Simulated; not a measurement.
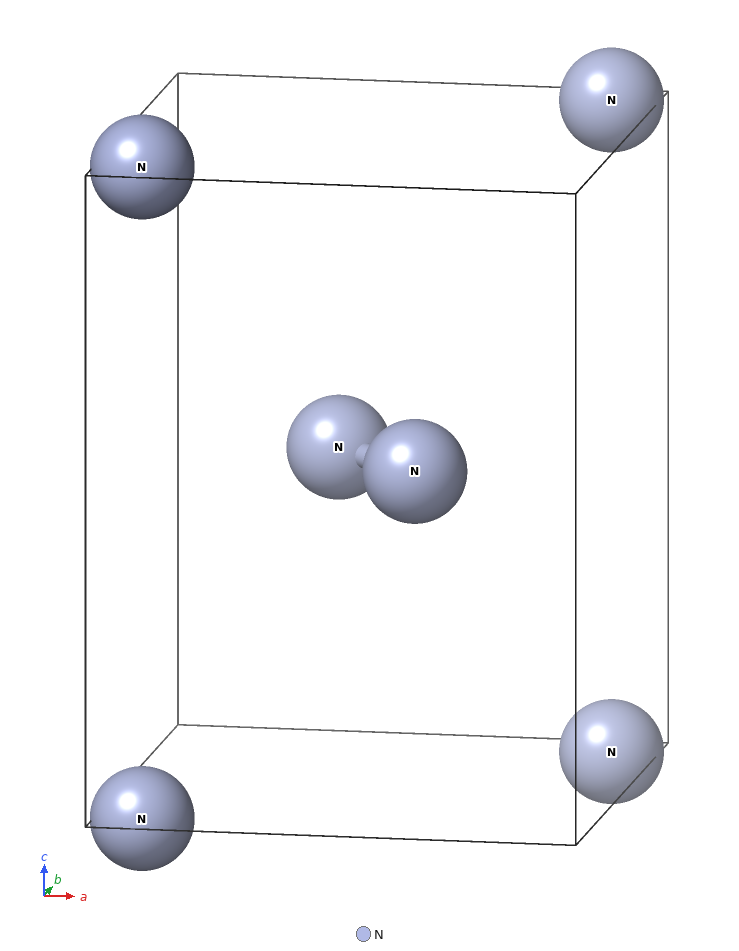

View slightly off an axis, drawn as a ball-and-stick model. The box is the conventional unit cell; atoms on or close to its faces, edges and corners are drawn wherever they repeat.

Size of the cell: a = 3.845 Å, b = 3.961 Å, c = 5.133 Å, α = 90.00°, β = 90.00°, γ = 90.00°.

Question: How many atoms belong to the cell?

Answer: 4 (nitrogen), counting shared atoms by their share.

Question: Which of the 230 space groups is it?

Answer: Pnnm (No. 58), with N on 4g.

Question: Describe the environment of the N atoms.

Answer: Each N has one N at about 1.1 Å.

Question: What is the topology of the bonding, in broad terms?

Answer: The bonds build separate N2 groups.

Origin of the cell: a structure listed in the Materials Project. The cell was then strained or its atoms displaced on purpose. It went into a calculation with the program.

At this level of theory the cell isn't at rest (force components up to 0.6 eV/Å), so its distances can differ from those at equilibrium, the more so the softer the solid.

The HSE06 single point behind this (4 atoms in its input) took 37 s (wall time) on 4 threads of Arm Neoverse N1, with a peak memory of 1.2 GiB. The host was shared, so the time is rough. The program was a development build.
